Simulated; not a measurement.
System: GaAs (space group Pmm2).

Computed with an electronic-structure code: all-electron LAPW DFT, no spin polarisation; energies at scaled volumes of the given cell, shape and fractions fixed, counted from the fit's minimum, third-order Birch-Murnaghan fit. All runs: no spin polarisation.

| setting | value |
| --- | --- |
| k mesh | 10×5×9 |
| occupations | Fermi–Dirac |
| smearing width | 0.05 eV |
| potentials | all electron LAPW, scalar relativistic |

Describe the result: the energy against volume, with one curve for each functional. The cases: r2SCAN; PBEsol.

The fitted equilibrium volumes, smallest first, are PBEsol 18.813, r2SCAN 19.184 Å³/atom. The fitted bulk moduli, smallest first, are r2SCAN 70.2, PBEsol 71.9 GPa.

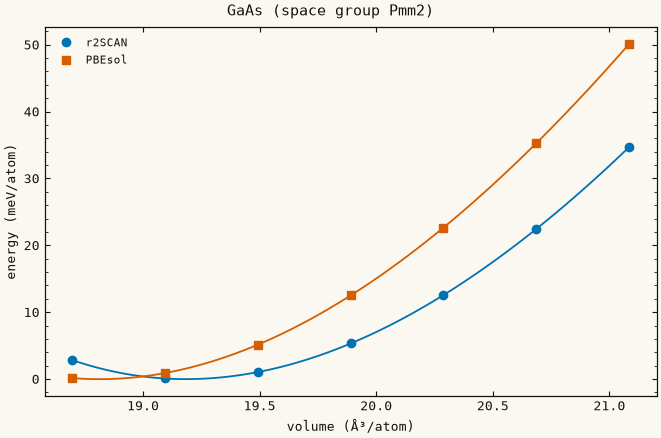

Caveats: the atomic fractions, and in a volume scan the shape, are frozen while scaling, which makes layered, chain and framework solids too stiff.

Wall time of the runs with 2 atoms in the input: PBEsol equation of state, 5.3 min; r2SCAN equation of state, 6 min. They ran on one thread of Arm Neoverse V1. The times give a sense of scale, and aren't a controlled comparison. The hosts were shared with other jobs. The program was a development build.
